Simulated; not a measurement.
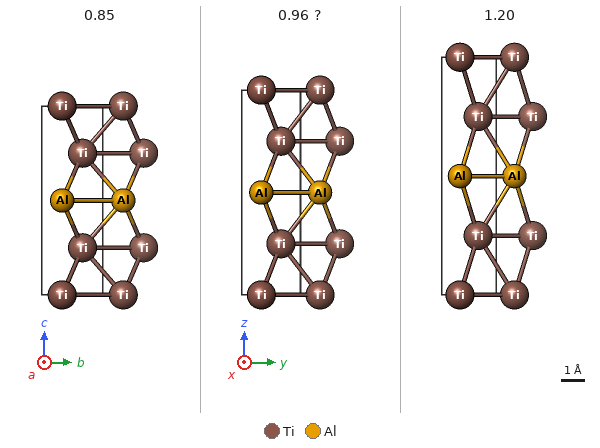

A scan of a crystal of Ti$_{3}$Al (P-6m2): the ratio of the cell's length along z to its lengths across, counted as 1 for the reference, is changed at fixed volume (a c/a path), with the atoms kept at their fractional coordinates. x, y and z are the Cartesian axes of the input. The picture is a ball-and-stick view of the cell of the calculation, repeated 1 × 1 × 1 with one cell outlined, repeated 2 × 2 × 1 with one cell outlined, seen along the a axis.

Method: DFT r2SCAN, scalar-relativistic, plane waves, PAW. (plane-wave cutoff 500 eV; k-point mesh 24 × 24 × 6; occupations gaussian; smearing width 0.15 eV; no spin polarisation). Energies (free energies at the smearing named) are counted from the relaxed crystal.

```tsv
axial ratio over its reference value	E − E(ref) (meV/atom)
0.85	148.7
0.92	42.8
0.96	?
1.00	0.0
1.10	50.7
1.20	169.8
```

Question: Estimate the missing energy from the other rows, and compare with the calculation.

Answer: A straight line between the two neighbours gives 21.4 meV/atom. A cubic through the four nearest rows (0.85, 0.92, 1.00, 1.10) gives, with Lagrange weights, (−0.0853)(148.7) + (0.6111)(42.8) + (0.5133)(0.0) + (−0.0391)(50.7) = 11.5 meV/atom. The calculation gives 10.3 meV/atom, so the cubic is 1.2 meV/atom too high and the straight line 11.1 meV/atom too high, as the curve bends upwards here.

The whole profile:

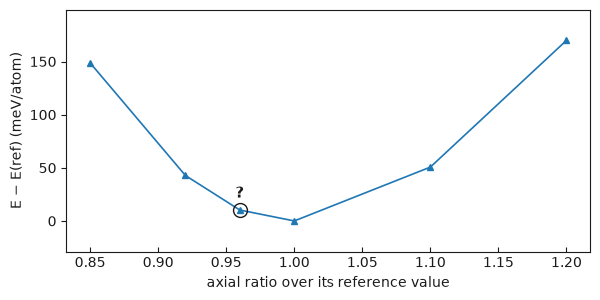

Time and hardware: 6 of the runs behind this (r2SCAN single point; inputs of 4 atoms) took 1.9 to 2.9 min of wall time each (median 2.5 min), on one thread of Intel Xeon at 2.5 GHz (Skylake/Cascade Lake). Launch command: `dft run input.yaml --threads 1 --pin off --max-ram 2560MiB --backend cpu --events-out ev --progress --plain --runs-dir out`. The hosts were shared with other jobs. The program was a development build.
